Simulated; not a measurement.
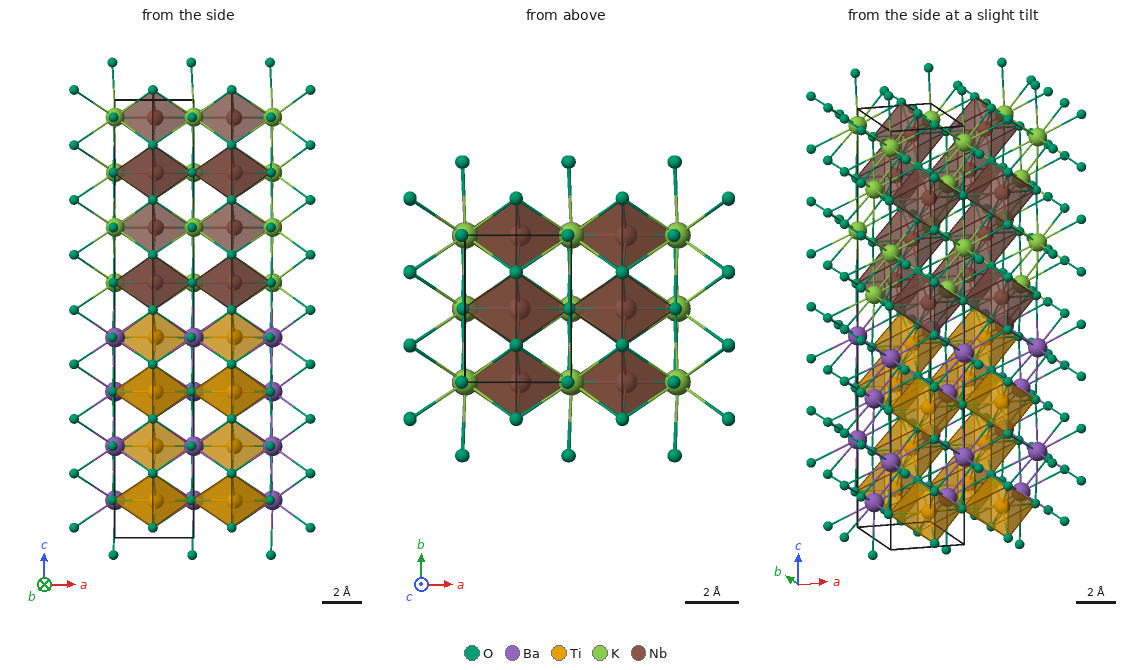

A polyhedral picture of a periodic stack of two materials, seen from the side, from above and from the side at a slight tilt; the box is the simulation cell in a reduced setting, and 2×1 cells are drawn in the plane (a layer on the cell's face shows at both ends).

Which crystals and which planes make up the interface?

Answer. BaTiO3 (1 1 0) (P4mm, 20 atoms) and KNbO3 (1 1 0) (P4mm, 20 atoms).

Give the in-plane cell and the period of the stack.

Answer. The in-plane vectors are 4.04 and 5.59 Å long, those of BaTiO3, to which KNbO3 is strained; the stack repeats after 22.5 Å.

The atoms and the stacking vector were relaxed with DFT PBEsol, scalar-relativistic, plane waves, PAW, the in-plane cell held. The two parents, named as they started, are listed structures, not always the stable forms, and thin layers can change their stacking on relaxation.

Time and hardware: the PBEsol cell relaxation behind this (40 atoms in its input) took 6.5 min on 4 threads of Intel Xeon 6975P-C (Granite Rapids), with a peak memory of 3.3 GiB. The host was shared, and the program was a development build.
